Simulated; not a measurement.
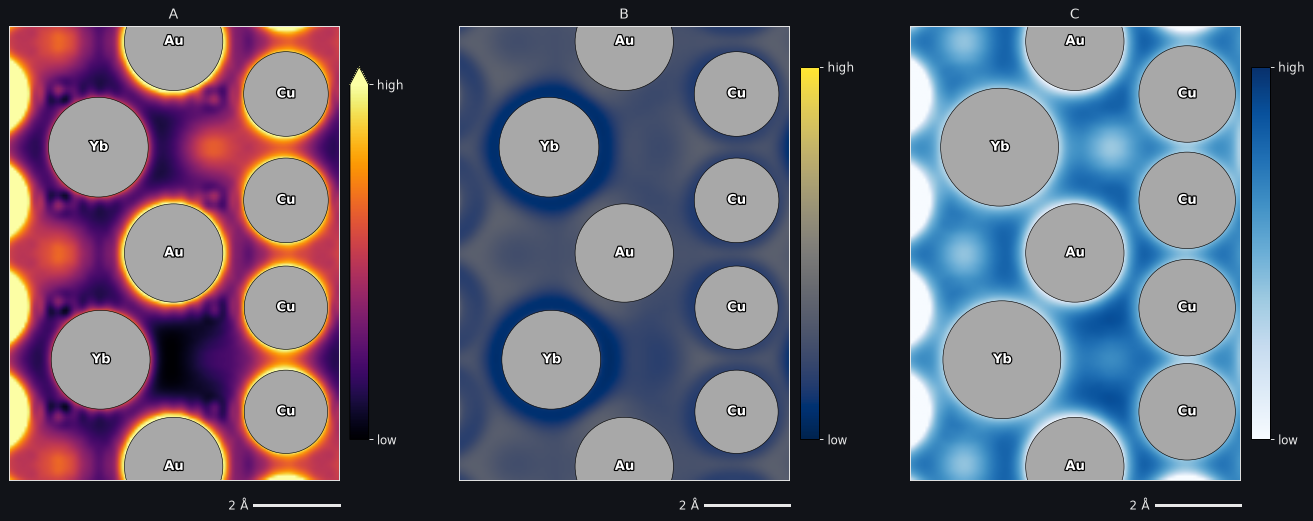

Yb4Cu15Au4 (cell with a defect): 3 fields on the (110) plane of the calculation cell, with unlabelled colour scales. Grey discs cover the atomic cores.

Computed without spin polarisation; no Hubbard U on the f states and no spin–orbit coupling.

Level of theory: DFT PBE, scalar-relativistic, plane waves, PAW.

```cif
data_structure
_symmetry_space_group_name_H-M 'P 1'
_symmetry_Int_Tables_number 1
_cell_length_a 7.1406
_cell_length_b 7.1406
_cell_length_c 7.1406
_cell_angle_alpha 90.000
_cell_angle_beta 90.000
_cell_angle_gamma 90.000
_cell_volume 364.09
loop_
_atom_site_label
_atom_site_type_symbol
_atom_site_fract_x
_atom_site_fract_y
_atom_site_fract_z
_atom_site_occupancy
Au1 Au 0.25174 0.74961 0.24961 1
Au2 Au 0.74961 0.25174 0.24961 1
Au3 Au 0.24974 0.24974 0.74974 1
Au4 Au 0.74961 0.74961 0.75174 1
Cu1 Cu 0.37401 0.37401 0.37714 1
Cu2 Cu 0.87714 0.37401 0.87401 1
Cu3 Cu 0.37401 0.87714 0.87401 1
Cu4 Cu 0.12309 0.87816 0.62309 1
Cu5 Cu 0.62546 0.37530 0.62327 1
Cu6 Cu 0.12327 0.37530 0.12546 1
Cu7 Cu 0.62483 0.87388 0.12483 1
Cu8 Cu 0.87816 0.12309 0.62309 1
Cu9 Cu 0.37530 0.62546 0.62327 1
Cu10 Cu 0.87388 0.62483 0.12483 1
Cu11 Cu 0.37530 0.12327 0.12546 1
Cu12 Cu 0.12309 0.12309 0.37816 1
Cu13 Cu 0.62483 0.62483 0.37388 1
Cu14 Cu 0.12327 0.62546 0.87530 1
Cu15 Cu 0.62546 0.12327 0.87530 1
Yb1 Yb 0.99833 0.99833 0.00674 1
Yb2 Yb 0.49919 0.49919 0.99919 1
Yb3 Yb 0.99833 0.50674 0.49833 1
Yb4 Yb 0.50674 0.99833 0.49833 1
```

Question: The panels show electron localisation function, electrostatic potential energy of an electron and valence pseudo-density in some order. Assign them.

Answer: Panel A: valence pseudo-density. Panel B: electron localisation function. Panel C: electrostatic potential energy of an electron (low next to the atoms, rising into the space between them). From the grid: Cu–Cu (2.47 Å): ρ is about 0.31 e/Å³ halfway; the ELF is about 0.25 at the midpoint (no shared electron pair shows on this line). Cu–Au (2.97 Å): the density is about 0.21 e/Å³ at the midpoint; the ELF is about 0.25 at the midpoint (no localised pair shows between them).

Cost: the PBE relaxation behind this (23 atoms in its input) took 86 s (wall time) on 8 threads of Intel Xeon Platinum 8259CL (Skylake/Cascade Lake), with a peak memory of 3 GiB. Launch command: `dft run input.yaml --threads 8 --pin off --max-ram 14336MiB --backend cpu --events-out ev --progress --plain --runs-dir out`. The host was shared with other jobs. The program was a development build.
